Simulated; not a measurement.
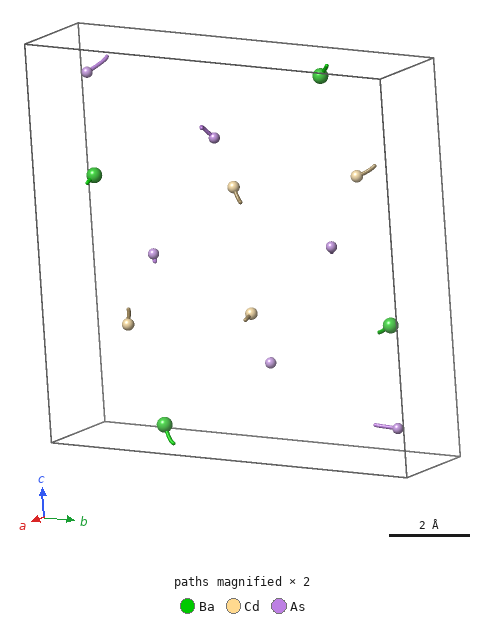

A Born-Oppenheimer molecular dynamics run of a 14-atom cell of Ba₂Cd₂As₃ (set up in C2/m), 60 fs long. Dots mark each atom's position at evenly spaced times, in the colour of its element; spheres stand at the starting positions. The excursions are magnified 2 times. Seen slightly off an axis in the simulation cell.

These are results of DFT, PAW plane waves, PBE, not measurements. Set-up: plane-wave cutoff 420 eV; k-point mesh 3 × 2 × 2; Gaussian smearing 0.1 eV; constant energy (NVE); velocities drawn for 1200 K; time step 2 fs.

> What do the traces tell about the motion?

Root-mean-square distances from the starting positions over the second half, with the common drift of all atoms taken out: As 0.22 Å, Ba 0.19 Å, Cd 0.18 Å. The run lasts only 60 fs, too short to tell vibration from diffusion. The total energy stays between 0 and 0.063 meV per atom of its start. A straight-line fit has a slope that amounts to +0.074 meV per atom over 60 fs (under 0.1 % of the mean kinetic energy), and the ripple about it is under 0.1 % of the kinetic energy's fluctuation. With a drift under 2 % and a ripple under 7 %, the integration is accurate.

Cost: the run behind this (14 atoms in its input) needed 6.9 min of wall time on 2 threads of Arm Neoverse V1, with a peak memory of 1.2 GiB. Launch command: `dft run input.yaml --threads 2 --pin off --max-ram 2560MiB --backend cpu --events-out ev --progress --plain --runs-dir out`. The host was shared with other jobs. The program was a development build.
